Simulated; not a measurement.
System: SrVO₃, space group Pm-3m, 10 atoms in the cell, a database entry, rescaled.

```
Sr V O
1.0
     7.75051    0.00000    0.00000
     0.00000    3.87526    0.00000
     0.00000    0.00000    3.87526
Sr V O
2 2 6
Direct
  0.00000 0.00000 0.00000
  0.50000 0.00000 0.00000
  0.25000 0.50000 0.50000
  0.75000 0.50000 0.50000
  0.25000 0.00000 0.50000
  0.75000 0.00000 0.50000
  0.00000 0.50000 0.50000
  0.50000 0.50000 0.50000
  0.25000 0.50000 0.00000
  0.75000 0.50000 0.00000
```

DFT with r2SCAN, PAW plane waves, spin-polarised, 3×6×6 k mesh, 500 eV cutoff.

What Bader charges does it give?

The Bader charges are V +2.17 e, Sr +1.63 e and O −1.27 e. Summed over the cell, V gives up most (4.3 e) and O takes most (7.6 e). The largest moments sit on V, up to 0.8 μB, 1 up and 1 down; the cell's net moment is 0.0 μB.

The cell is at −6 GPa in this functional.

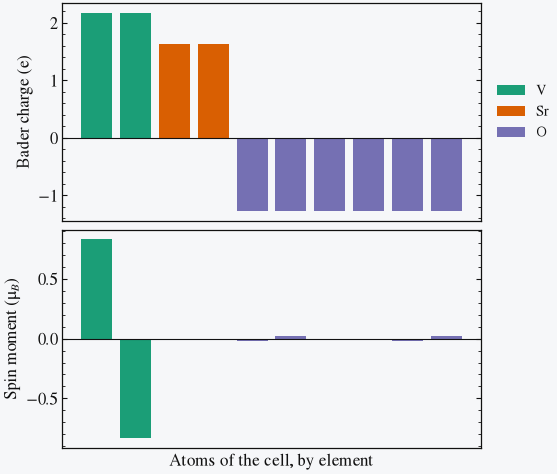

Bader charges of the atoms (positive: electrons lost), with their spin moments below.

Time and hardware: the run behind this (10 atoms in its input) needed 1.9 min (wall time) on 2 threads (processor not recorded). The program was a development build.
